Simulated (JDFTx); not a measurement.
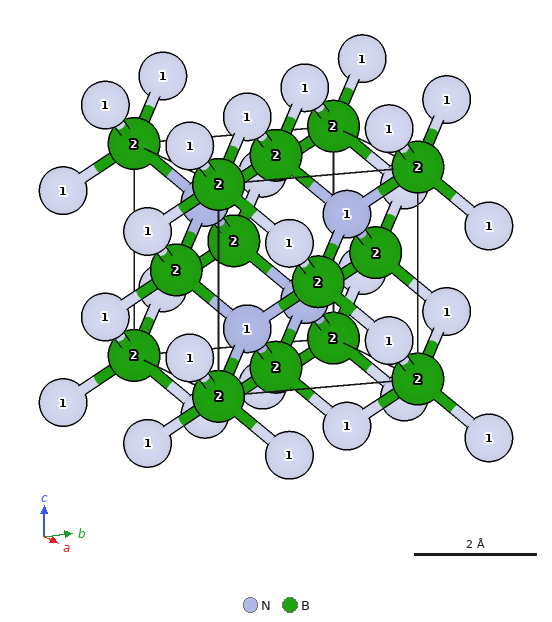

**Figure 1.** The structure (ball-and-stick view of the cell 4 times as large as that of the calculation, set on its symmetry axes, seen slightly off an axis; neighbours outside the cell are drawn fainter; atoms are numbered from 1 in the order of the input). An atom can appear more than once, as a periodic image. Near neighbours in the periodic cell (some may lie outside the picture): N has 4 B at 1.55 Å; B has 4 N at 1.55 Å.

Single-point calculation at one volume of an equation of state, with input and output: BN

System: BN (F-43m, 2 atoms in the cell).
Method: Kohn-Sham DFT of a periodic cell, LDA, PseudoDojo-SR-LDA-0.4.1-standard, no spin polarisation (JDFTx 1.7.0 (patched build)).

The structure derives from a Materials Project entry. It belongs to a series of runs on one base structure; here: volume scaled by 0.96.

Log
```
*************** JDFTx 1.7.0 (patched build) ***************

Input parsed successfully to the following command list (including defaults):
[... the input with its defaults ...]

---------- Setting up symmetries ----------

Found 48 point-group symmetries of the bravais lattice
Found 24 space-group symmetries with basis
Applied RMS atom displacement 4.33009e-11 bohrs to make symmetries exact.

---------- Initializing the Grid ----------
R =
[            0      3.37977      3.37977  ]
[      3.37977            0      3.37977  ]
[      3.37977      3.37977            0  ]
unit cell volume = 77.2133
G =
[  -0.929528   0.929528   0.929528  ]
[   0.929528  -0.929528   0.929528  ]
[   0.929528   0.929528  -0.929528  ]
Minimum fftbox size, Smin = [  40  40  40  ]
Chosen fftbox size, S = [  40  40  40  ]

---------- Initializing tighter grid for wavefunction operations ----------
R =
[            0      3.37977      3.37977  ]
[      3.37977            0      3.37977  ]
[      3.37977      3.37977            0  ]
unit cell volume = 77.2133
G =
[  -0.929528   0.929528   0.929528  ]
[   0.929528  -0.929528   0.929528  ]
[   0.929528   0.929528  -0.929528  ]
Minimum fftbox size, Smin = [  28  28  28  ]
Chosen fftbox size, S = [  28  28  28  ]

---------- Exchange Correlation functional ----------
Initalized Slater LDA exchange.
Initalized Perdew-Wang LDA correlation.

---------- Setting up pseudopotentials ----------
Width of ionic core gaussian charges (only for fluid interactions / plotting) set to 0

Reading pseudopotential file 'pseudo/N.upf':
  'N' pseudopotential, 'SLA  PW   NOGX NOGC' functional
  Generated using ONCVPSP code by D. R. Hamann
  5 valence electrons, 2 orbitals, 4 projectors, 1001 radial grid points, with lMax = 1
    2S    l: 0   occupation:  2.0   eigenvalue: -0.676963
    2P    l: 1   occupation:  3.0   eigenvalue: -0.266038
  Core radius for overlap checks: 1.31 bohrs.

Reading pseudopotential file 'pseudo/B.upf':
  'B' pseudopotential, 'SLA  PW   NOGX NOGC' functional
  Generated using ONCVPSP code by D. R. Hamann
  3 valence electrons, 2 orbitals, 4 projectors, 1001 radial grid points, with lMax = 1
    2S    l: 0   occupation:  2.0   eigenvalue: -0.344843
    2P    l: 1   occupation:  1.0   eigenvalue: -0.136532
  Core radius for overlap checks: 1.18 bohrs.

Initialized 2 species with 2 total atoms.

Folded 1 k-points by 13x13x13 to 2197 k-points.

---------- Setting up k-points, bands, fillings ----------
Adding inversion symmetry to k-mesh for non-inversion-symmetric unit cell.
Reduced to 84 k-points under symmetry.
Computing the number of bands and number of electrons
Calculating initial fillings.
nElectrons:   8.000000   nBands: 9   nStates: 84

----- Setting up reduced wavefunction bases (one per k-point) -----
average nbasis = 1003.851 , ideal nbasis = 1003.829

---------- Setting up ewald sum ----------
Optimum gaussian width for ewald sums = 1.535034 bohr.
Real space sum over 1331 unit cells with max indices [  5  5  5  ]
Reciprocal space sum over 2197 terms with max indices [  6  6  6  ]

---------- Allocating electronic variables ----------
Initializing wave functions:  linear combination of atomic orbitals
Note: number of bands (9) exceeds available atomic orbitals (8)
N pseudo-atom occupations:   s ( 2 )  p ( 3 )
B pseudo-atom occupations:   s ( 2 )  p ( 1 )
	FillingsUpdate:  mu: +0.614771689  nElectrons: 8.000000
LCAOMinimize: Iter:   0  F: -12.8921144126648315  |grad|_K:  4.673e-03  alpha:  1.000e+00
	FillingsUpdate:  mu: +0.604874967  nElectrons: 8.000000
LCAOMinimize: Iter:   1  F: -12.9240287764936852  |grad|_K:  2.824e-04  alpha:  4.061e-01  linmin: -4.340e-01  cgtest:  6.189e-01
LCAOMinimize: Encountered beta<0, resetting CG.
[... 6 lines of inner loops ...]
LCAOMinimize: Iter:   4  F: -12.9242483839462885  |grad|_K:  8.595e-07  alpha:  5.229e-01  linmin:  3.884e-05  cgtest: -6.778e-05
	FillingsUpdate:  mu: +0.604196274  nElectrons: 8.000000
LCAOMinimize: Iter:   5  F: -12.9242483858197730  |grad|_K:  1.832e-08  alpha:  7.456e-01  linmin:  2.808e-03  cgtest: -5.811e-03
LCAOMinimize: Converged (|Delta F|<1.000000e-06 for 2 iters).

-------- Electronic minimization -----------
Will mix electronic density at each iteration.
	FillingsUpdate:  mu: +0.604196274  nElectrons: 8.000000
	FillingsUpdate:  mu: +0.536211111  nElectrons: 8.000000
SCF: Cycle:  0   F: -12.971605245315960   dF: -4.736e-02   |Residual|: 4.902e-02   |deigs|: 2.376e-01
	FillingsUpdate:  mu: +0.537244505  nElectrons: 8.000000
SCF: Cycle:  1   F: -12.971960544389468   dF: -3.553e-04   |Residual|: 2.457e-02   |deigs|: 1.073e-02
	FillingsUpdate:  mu: +0.538607273  nElectrons: 8.000000
SCF: Cycle:  2   F: -12.972029409214048   dF: -6.886e-05   |Residual|: 1.794e-03   |deigs|: 3.919e-03
	FillingsUpdate:  mu: +0.538678493  nElectrons: 8.000000
SCF: Cycle:  3   F: -12.972029766280427   dF: -3.571e-07   |Residual|: 8.914e-04   |deigs|: 2.191e-04
	FillingsUpdate:  mu: +0.538717726  nElectrons: 8.000000
SCF: Cycle:  4   F: -12.972029831390092   dF: -6.511e-08   |Residual|: 6.081e-05   |deigs|: 1.030e-04
	FillingsUpdate:  mu: +0.538718457  nElectrons: 8.000000
SCF: Cycle:  5   F: -12.972029840108339   dF: -8.718e-09   |Residual|: 2.639e-05   |deigs|: 6.514e-05
	FillingsUpdate:  mu: +0.538720120  nElectrons: 8.000000
SCF: Cycle:  6   F: -12.972029842222367   dF: -2.114e-09   |Residual|: 8.299e-06   |deigs|: 5.523e-05
	FillingsUpdate:  mu: +0.538720676  nElectrons: 8.000000
SCF: Cycle:  7   F: -12.972029842749349   dF: -5.270e-10   |Residual|: 1.051e-06   |deigs|: 3.414e-05
	FillingsUpdate:  mu: +0.538720642  nElectrons: 8.000000
SCF: Cycle:  8   F: -12.972029842857429   dF: -1.081e-10   |Residual|: 6.528e-07   |deigs|: 2.209e-05
SCF: Converged (|Delta E|<1.000000e-09 for 2 iters).

Setting wave functions to eigenvectors of Hamiltonian

# Stress tensor in Cartesian coordinates [Eh/a0^3]:
[ -5.24002e-05            0            0  ]
[            0 -5.24002e-05            0  ]
[            0            0 -5.24002e-05  ]

# Ionic positions in cartesian coordinates:
ion N   1.689885680975000   1.689885680975000   1.689885680975000 1
ion B   0.000000000025000   0.000000000025000   0.000000000025000 1

# Forces in Cartesian coordinates:
force N   0.000000000000000   0.000000000000000  -0.000000000000000 1
force B   0.000000000000000   0.000000000000000   0.000000000000000 1

# Energy components:
   Eewald =      -13.3103226781257646
       EH =        1.7435410043320780
     Eloc =       -5.8370691982693987
      Enl =       -1.1865535228441018
      Exc =       -4.3753582549361685
 Exc_core =        0.4538336997327004
       KE =        9.5398991072532269
-------------------------------------
     Etot =      -12.9720298428574274
       TS =        0.0000000000000013
-------------------------------------
        F =      -12.9720298428574292

IonicMinimize: Iter:   0  F: -12.972029842857429  |grad|_K:  3.388e-36
IonicMinimize: Converged (|grad|_K<1.000000e-04).

#--- Lowdin population analysis ---
# oxidation-state N -0.317
# oxidation-state B +0.342

Dumping 'run.eigStats' ...
	eMin: -0.330820 at state 0 ( [ +0.000000 +0.000000 +0.000000 ] spin 0 )
	HOMO: +0.419748 at state 0 ( [ +0.000000 +0.000000 +0.000000 ] spin 0 )
	mu  : +0.538721
	LUMO: +0.586564 at state 47 ( [ +0.000000 +0.461538 +0.461538 ] spin 0 )
	eMax: +1.341269 at state 0 ( [ +0.000000 +0.000000 +0.000000 ] spin 0 )
	HOMO-LUMO gap: +0.166817
	Optical gap  : +0.327044 at state 0 ( [ +0.000000 +0.000000 +0.000000 ] spin 0 )
Done!
```

This output came from the following input.

Input file
```
lattice \
    0.0000000000     3.3797713619     3.3797713619 \
    3.3797713619     0.0000000000     3.3797713619 \
    3.3797713619     3.3797713619     0.0000000000
coords-type Cartesian
ion N      1.6898856810     1.6898856810     1.6898856810 1
ion B      0.0000000000     0.0000000000     0.0000000000 1

ion-species pseudo/N.upf
ion-species pseudo/B.upf
elec-cutoff 42 336
elec-ex-corr lda-PW
kpoint-folding 13 13 13
elec-smearing Fermi 0.0018374661
elec-n-bands 9
electronic-SCF nIterations 100 energyDiffThreshold 1e-09
electronic-minimize nIterations 30 energyDiffThreshold 1e-7
forces-output-coords Cartesian

dump-name run.$VAR
dump End Ecomponents EigStats BandEigs Kpoints Forces Stress ElecDensity Dtot KEdensity
```

Run as:
```bash
jdftx -c 1 -i BN.in -o BN.out
```

Results in brief

- outcome: converged
- space group (tolerance 0.01 Å): F-43m (216)
- electrons treated: 8
- free energy: −352.9869 eV
- gap on the k-point mesh: 4.54 eV
- pressure: 1.54 GPa
- largest force (length of the vector): under 0.001 eV/Å
- hardware: 1 thread of Arm Neoverse V2, 24 GiB of memory available, shared host
- wall time: 22 s
- peak memory: 0.07 GiB
